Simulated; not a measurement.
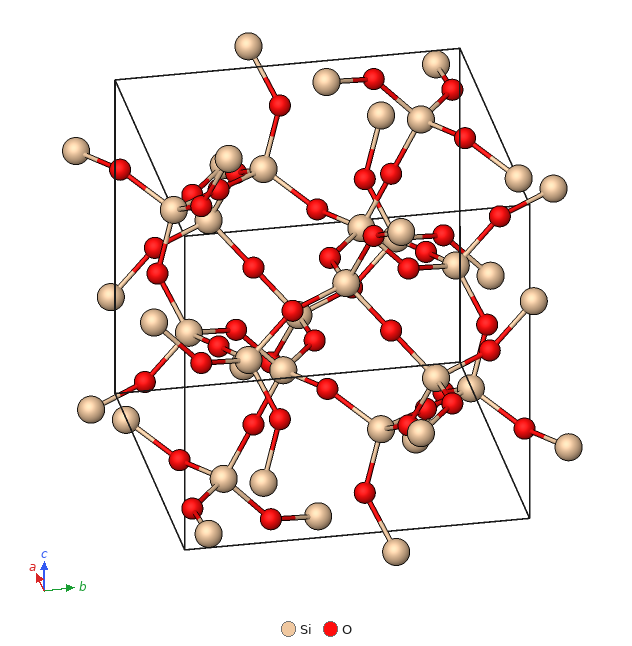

The crystal in a ball-and-stick representation, seen from a general direction. The edges of the conventional unit cell are marked. Outside the box, the atoms bonded to those within are drawn.

Explain the picture.

It has the composition SiO2. The atoms follow space group Ia-3 (No. 206); the Bravais lattice is body-centred cubic. One cell contains 16 Si, 32 O, 48 atoms in all. About every Si there are four O in a tetrahedral arrangement. Every O atom has two Si as neighbours. The bonds build a three-dimensional framework.

It goes back to a structure listed in the Materials Project. The cell was then strained or its atoms displaced on purpose. The atoms were relaxed in a fixed cell with DFT LDA, scalar-relativistic, plane waves, PAW.

Timing: the LDA relaxation behind this (24 atoms in its input) took 34 s of wall time on 4 threads of Intel Xeon at 2.5 GHz (Skylake/Cascade Lake), with a peak memory of 0.96 GiB. The host was shared, so the time is rough. The program was a development build.
